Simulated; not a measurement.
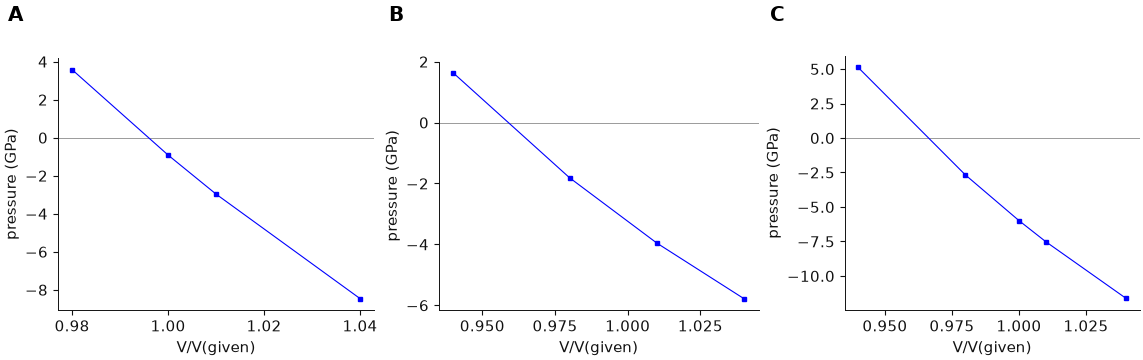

Each panel shows the pressure against V/V(given) for one of these solids: MgS, Fm-3m (No. 225), 17.6 Å³/atom; SnO₂, P4_2/mnm (No. 136), 11.9 Å³/atom; YN, Fm-3m (No. 225), 14.5 Å³/atom.

How it was computed, with an electronic-structure code: periodic Kohn-Sham DFT of a crystal at fixed atoms, scaled to the stated factor times the given cell; pressure positive in compression. Level: LDA.

**Which panel belongs to which solid?**

A is SnO₂ (pressure from −8.5 GPa to 3.6 GPa); B is MgS (pressure from −5.783 GPa to 1.631 GPa); C is YN (pressure from −11.6 GPa to 5.1 GPa).

For MgS, limits of the calculation: PAW files made with PBE.

For SnO₂, limits of the calculation: field gradient without spin-orbit coupling on heavy atoms; the atomic fractions, and in a volume scan the shape, are frozen while scaling, which makes layered, chain and framework solids too stiff.

For YN, limits of the calculation: PAW files made with PBE; small gap, it may come from the mesh.

Run times: 13 timed runs behind this (inputs of 2 to 6 atoms) took 1.5 to 30 s of wall time each (median 2.3 s), on 1 to 2 threads of Arm Neoverse V1 or Arm Neoverse V2. The hosts were shared, and the program was a development build.
